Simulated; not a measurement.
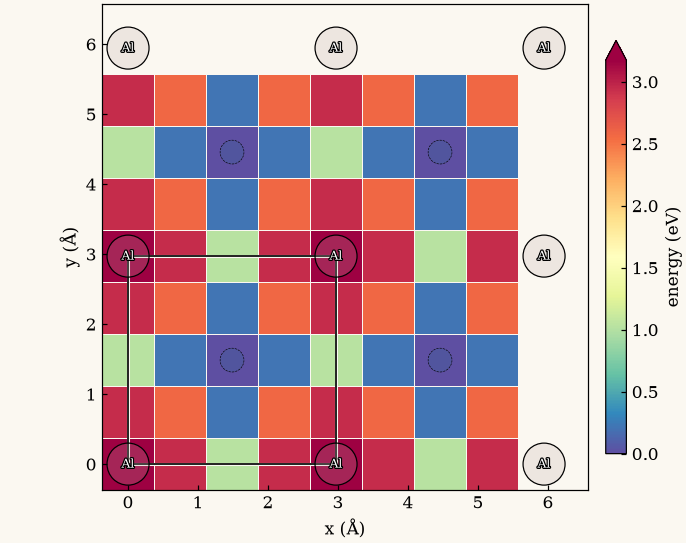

Energy landscape of N on an AlRh(100) slab cut from the Pm-3m phase (6 atoms of substrate and one adsorbate in a 1 × 1 cell). One N atom a 1 × 1 cell is placed over a mesh of places on the rigid (1 0 0) surface, and only its height is relaxed. Places are given modulo a cell vector. The map is drawn in real space over the plane of the surface. The scan uses a 4 × 4 grid. All energies are given in eV relative to the lowest grid point. The relaxed height changes by up to 0.8 Å between neighbouring points. With one adsorbate in each 1 × 1 cell, its nearest image is 3.0 Å away, so neighbouring adsorbates interact. The calculation used DFT PBEsol, scalar-relativistic, plane waves, PAW.

Drawn: one coloured cell a grid point, labelled circles for the atoms of the top layer and small ones for the second layer, the outline of one cell of the 2 × 2 shown, one colour for all values above the top of the scale. 

What does the map say about the system?

Answer. The lowest grid point is at a fourfold hollow over a second-layer Rh atom, (2/4, 2/4) of the cell vectors. The highest grid point, the top site over a surface Al atom, (0/4, 0/4) of the cell vectors, lies 3.17 eV above the lowest. At the lowest point the adsorbate has 1 Rh at 1.99 Å as nearest neighbours, at the highest 1 Al at 1.84 Å. Its relaxed height above the top atom is 0.59 Å at the lowest and 1.84 Å at the highest point.

The values on the grid:

| place along a₂ ↓, place along a₁ → | 0/4 | 1/4 | 2/4 | 3/4 |
| --- | --- | --- | --- | --- |
| 3/4 | 2.95 | 2.58 | 0.22 | 2.58 |
| 2/4 | 1.02 | 0.22 | 0.00 | 0.22 |
| 1/4 | 2.95 | 2.58 | 0.22 | 2.58 |
| 0/4 | 3.17 | 2.95 | 1.02 | 2.95 |
